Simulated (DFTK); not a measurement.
# GaP (F-43m) in DFTK: reference runs

Reference runs on GaP: the cell as given.

Everything below comes from runs of DFTK 0.8.2. Logs are shortened: lines on timing, memory, paths and dates and some standing lists are left out, and cuts for length are marked.

**The experiment to reproduce.**

“Stacking defects in GaP nanowires: Electronic structure and optical properties”, 2018, arxiv:1810.01194 quotes, for a bulk crystal of GaP at 10 K: band gap 2.34 eV (indirect).

The runs below are set against these values where they give the same quantity.

## (1) The structure

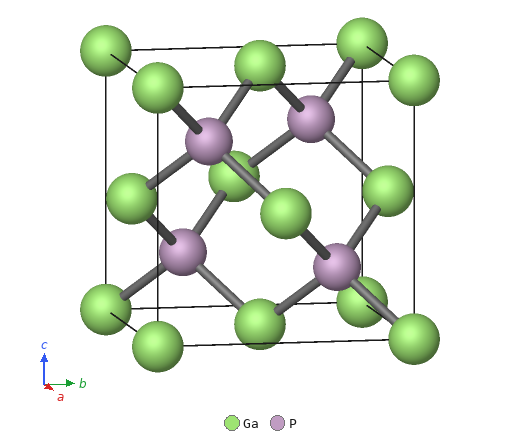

The structure, seen slightly off an axis (gallium green, phosphorus pink).

## (2) Single point, PBEsol

run.jl

```julia
using DFTK
using PseudoPotentialData
using Unitful, UnitfulAtomic
using LinearAlgebra, Printf
include("save.jl")
disable_threading()

# lattice vectors are the columns
lattice = austrip(1u"Å") * [           0.0        2.72525        2.72525;
                  2.72525            0.0        2.72525;
                  2.72525        2.72525            0.0]
symbols   = [:Ga, :P]
positions = [[0.0, 0.0, 0.0],
             [0.75, 0.75, 0.75]]
pseudopotentials = PseudoFamily("dojo.nc.sr.pbesol.v0_4_1.standard.upf")
elements = Dict(s => ElementPsp(s, pseudopotentials) for s in unique(symbols))
atoms    = [elements[s] for s in symbols]

build_model(lattice, positions; symmetries=true) =
    model_DFT(lattice, atoms, positions;
              functionals=PBEsol(),
              temperature=austrip(0.05u"eV"),
              smearing=Smearing.FermiDirac(),
              symmetries)
Ecut  = 40.0  # hartree
kgrid = [8, 8, 8]
tol   = 1e-6
to_GPa = ustrip(uconvert(u"GPa", 1u"hartree/bohr^3"))

model = build_model(lattice, positions)
basis = PlaneWaveBasis(model; Ecut, kgrid)
display(basis)
scfres = self_consistent_field(basis;
                               tol,
                               nbandsalg=AdaptiveBands(model; n_bands_converge=14))
display(scfres.energies)
@printf "Fermi level: %.6f eV\n" ustrip(auconvert(u"eV", something(scfres.εF, NaN)))
forces = compute_forces_cart(scfres)
println("Forces (eV/Å)")
for (s, f) in zip(symbols, forces)
    @printf "%-3s %12.6f %12.6f %12.6f\n" s ustrip.(auconvert.(u"eV/Å", f))...
end
stress = compute_stresses_cart(scfres)
println("Stress (GPa)")
display(round.(stress * to_GPa; digits=4))
println("Levels at the first k-point (eV): ", round.(ustrip.(auconvert.(u"eV", scfres.eigenvalues[1][1:scfres.n_bands_converge])); digits=4))
save_scf!(scfres; forces, stress)
```

Potentials or basis: dojo.nc.sr.pbesol.v0_4_1.standard.upf (PBEsol).

The run is started by

```sh
$ julia --threads=1 run.jl  # save.jl only writes the numbers to a file and isn't shown; printed stress counts tension as positive; times include loading and compiling
```

The log of the run:

```text
PlaneWaveBasis discretization:

    Ecut                 : 40.0 Ha
    fft_size             : (45, 45, 45), 91125 total points
    kgrid                : MonkhorstPack([8, 8, 8])
    num.   red. kpoints  : 512
    num. irred. kpoints  : 43

    Discretized Model(gga_x_pbe_sol+gga_c_pbe_sol, 3D):
        lattice (in Bohr)    : [0         , 5.14998   , 5.14998   ]
                               [5.14998   , 0         , 5.14998   ]
                               [5.14998   , 5.14998   , 0         ]
        unit cell volume     : 273.18 Bohr³

        atoms                : GaP
        pseudopot. family    : PseudoFamily("dojo.nc.sr.pbesol.v0_4_1.standard.upf")

        num. electrons       : 18
        spin polarization    : none
        temperature          : 0.0018375 Ha
        smearing             : DFTK.Smearing.FermiDirac()
[... 5 lines left out ...]
                               PspCorrection()
                               Hartree()
                               Xc(gga_x_pbe_sol, gga_c_pbe_sol)
                               Entropy()
n     Energy            log10(ΔE)   log10(Δρ)   Diag   Δtime
---   ---------------   ---------   ---------   ----   ------
  1   -83.28570974488                   -0.91    4.9    9.35s
  2   -83.30185198946       -1.79       -1.44    2.0    5.08s
  3   -83.30215616490       -3.52       -1.94    2.0    4.92s
  4   -83.30217774845       -4.67       -2.60    1.7    4.15s
  5   -83.30217982097       -5.68       -3.30    2.5    5.00s
  6   -83.30217993634       -6.94       -3.49    2.3    5.21s
  7   -83.30217996554       -7.53       -4.26    1.8    5.29s
  8   -83.30217996665       -8.95       -4.61    2.2    4.83s
  9   -83.30217996685       -9.70       -4.89    1.6    4.23s
 10   -83.30217996691      -10.28       -5.36    2.0    4.92s
 11   -83.30217996691      -11.19       -5.88    1.2    3.94s
 12   -83.30217996691      -11.81       -6.59    2.2    5.75s
Energy breakdown (in Ha):
    Kinetic             65.1693843
    AtomicLocal         -68.6443310
    AtomicNonlocal      -37.0166414
    Ewald               -48.2388119
    PspCorrection       2.0967806
    Hartree             26.0929614
    Xc                  -22.7615219
    Entropy             -0.0000000

    total               -83.302179966914
Fermi level: 5.110650 eV
Forces (eV/Å)
Ga      0.000000     0.000000     0.000000
P       0.000000     0.000000     0.000000
Stress (GPa)
3×3 StaticArraysCore.SMatrix{3, 3, Float64, 9} with indices SOneTo(3)×SOneTo(3):
 0.5209  0.0      0.0
 0.0     0.5209  -0.0
 0.0     0.0      0.5209
Levels at the first k-point (eV): [-10.2244, -10.2244, -10.2244, -10.1255, -10.1255, -8.1695, 4.3513, 4.3513, 4.3513, 6.0871, 8.1768, 8.1768, 8.1768, 12.9279]
```

It took 2.1 min on 1 thread of Intel Xeon 6975P-C (Granite Rapids), shared host; peak memory 1.8 GiB.

Results:

* Free energy: -2266.7678 eV
* Pressure: -0.5 GPa
* Band gap on the k mesh: 1.52 eV, indirect (least direct gap 1.74 eV)

Levels at points of the mesh, in eV from the valence-band top:
```tsv
k point	band 6	band 7	band 8	band 9	band 10	band 11	band 12	band 13
(0.00, 0.00, 0.00)	-12.52	0.00	0.00	0.00	1.74	3.83	3.83	3.83
(-0.50, 0.00, 0.00)	-10.44	-6.69	-1.13	-1.13	1.58	4.64	4.64	8.09
(-0.50, -0.50, 0.00)	-9.53	-6.80	-2.71	-2.71	1.52	1.72	10.52	10.52
```

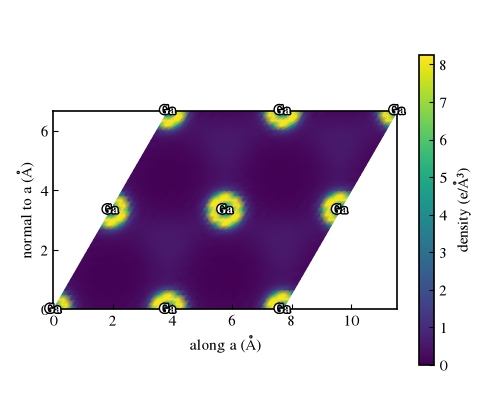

Electron density as the program wrote it (valence pseudo-density) in the ac plane at y = 0.000 (fractional), which holds Ga.

## (3) How close it comes

Step 2. Against the measured gap of GaP, 2.34 eV (indirect; 10 K; quoted in “Stacking defects in GaP nanowires: Electronic structure and optical properties”, 2018, arxiv:1810.01194), the calculated 1.52 eV is off by -0.82 eV. Spin-orbit coupling on Ga is left out. The value is that of PBEsol on a finite k mesh, which can miss the band edges, without temperature or zero-point motion. Semilocal functionals fall short of measured gaps as a rule.
